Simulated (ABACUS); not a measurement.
# Energy of NaFeO$_{2}$ along an even scaling of the cell

System: NaFeO$_{2}$ (4 atoms in the cell).
Method: Kohn-Sham DFT of a periodic cell, PBEsol, PseudoDojo NC SR 0.4.1 PBEsol standard, spin-polarised (ABACUS 3.10.1).

The 7 runs differ only in the geometry, by an even scaling of the cell at fixed fractional positions. The structure derives from a Materials Project entry.

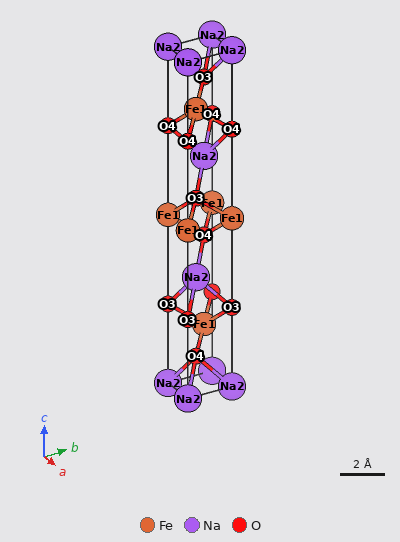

Figure 1. The structure of run 4 (ball-and-stick view of the cell 3 times as large as that of the calculation, set on its symmetry axes, seen slightly off an axis; atoms are numbered from 1 in the order of the input). An atom can appear more than once, as a periodic image.

**The input of run 4**
```
INPUT_PARAMETERS
suffix              NaFeO2
calculation         scf
basis_type          pw
pseudo_dir          ./
symmetry            1
dft_functional      pbesol
ecutwfc             90
pseudo_rcut         7
nspin               2
nbands              25
ks_solver           dav
smearing_method     fd
smearing_sigma      0.00367493
scf_thr             1e-08
scf_nmax            100
mixing_type         broyden
mixing_beta         0.4
cal_force           1
cal_stress          1
kpar                4
```

**File STRU of run 4**
```
ATOMIC_SPECIES
Fe 55.8450 Fe.upf
Na 22.9898 Na.upf
O 15.9990 O.upf

LATTICE_CONSTANT
1.8897261246

LATTICE_VECTORS
1.5090029946 0.8712232851 5.3370547170
-1.5090029946 0.8712232851 5.3370547170
0.0000000000 -1.7424465703 5.3370547170

ATOMIC_POSITIONS
Direct

Fe
0.0
1
0.5000000000 0.5000000000 0.5000000000 1 1 1 mag 3

Na
0.0
1
0.0000000000 0.0000000000 0.0000000000 1 1 1 mag 0

O
0.0
2
0.2348611600 0.2348611600 0.2348611600 1 1 1 mag 0
0.7651388400 0.7651388400 0.7651388400 1 1 1 mag 0
```

**File KPT of run 4**
```
K_POINTS
0
Gamma
10 10 10 0 0 0
```

Command:
```bash
OMP_NUM_THREADS=1 mpirun -np 4 abacus > log
```

Run 5 differs from it as follows:
```diff
-1.5090029946 0.8712232851 5.3370547170
--1.5090029946 0.8712232851 5.3370547170
-0.0000000000 -1.7424465703 5.3370547170
+1.5189966832 0.8769931439 5.3724004803
+-1.5189966832 0.8769931439 5.3724004803
+0.0000000000 -1.7539862879 5.3724004803
```

**Results, with one run withheld**

| run | volume per atom (Å³) | free energy per atom, from the lowest run given (meV) | pressure (GPa) | gap on the mesh (eV) |
| --- | --- | --- | --- | --- |
| 1 | 9.893 | 16.22 | 8.90 | 0.00 |
| 2 | 10.104 | 6.65 | 5.60 | 0.00 |
| 3 | 10.314 | 1.33 | 2.46 | 0.00 |
| 4 | 10.525 | 0.00 | −0.46 | 0.00 |
| 5 | 10.735 | ? | ? | ? |
| 6 | 10.946 | 8.07 | −5.59 | 0.00 |
| 7 | 11.156 | 16.86 | −7.81 | 0.06 |

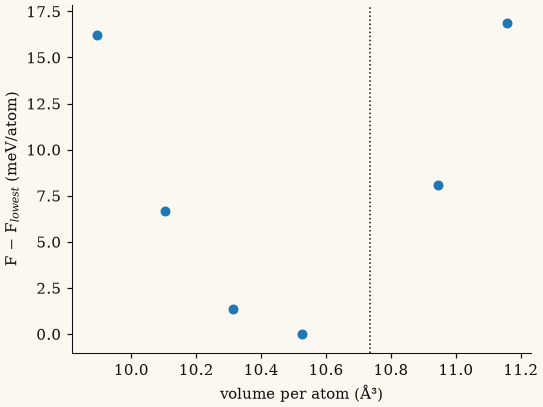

Figure 2. Free energy per atom of the runs given; the dotted line marks run 5.

What should run 5 give?

A cubic polynomial in V^(−2/3) (the Birch–Murnaghan form), fitted to the 6 runs given, misses them by at most 0.02 meV per atom. With x = V^(−2/3) − 0.20889 Å⁻², it reads F = −0.016583 + 121.54 x + 2.3726e+05 x² − 6.0565e+05 x³ (meV per atom). At run 5 it gives 2.33 meV per atom, and the run itself gives 2.35. The slope of the fit gives a pressure −dF/dV of −3.09 GPa there, and the run prints −3.14 GPa. The two needn't agree exactly: the fit is approximate, and the printed stress is taken on a finite basis. The fit has its minimum at 10.494 Å³ per atom, where V d²F/dV² gives 140 GPa. Cell shape and fractional positions are held, so this is the stiffness under even scaling; the relaxed bulk modulus wasn't computed. The gap on the mesh lies between 0.00 eV (run 1) and 0.06 eV (run 7); run 5 has 0.00 eV. These are gaps of this functional on this mesh, which can miss the band edges; they aren't the measured gap.

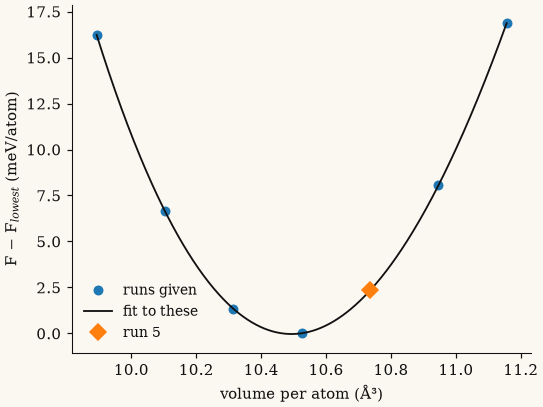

Figure 3. The fit and the withheld run.

**Some lines of the output (run 5)**
```
[...]
 E_Fermi        0.6678692874         9.0868278277
 E_Fermi        0.6607921846         8.9905389047
 E_Fermi        0.6661512259         9.0634524015
 E_Fermi        0.6666716183         9.0705327040
 E_Fermi        0.6672799332         9.0788092532
 E_Fermi        0.6672277936         9.0780998568
 E_Fermi        0.6672254637         9.0780681570
 E_Fermi        0.6672493746         9.0783934810
 E_KS(sigma->0) -407.7270582471      -5547.4112209380
 E_Fermi        0.6672406248         9.0782744338
 final etot is -5547.4150594 eV
 EFERMI = 9.0782744338 eV
 TOTAL-PRESSURE: -31.423624 KBAR
 !FINAL_ETOT_IS -5547.4150594229568014 eV
```

Time and hardware: 7 timed runs behind this (PBEsol equation of state; inputs of 4 atoms) took 2.5 to 4.4 min of wall time each (median 4.2 min), on 4 MPI ranks of Intel Xeon 6975P-C (Granite Rapids). The hosts were shared with other jobs, which can slow a run.
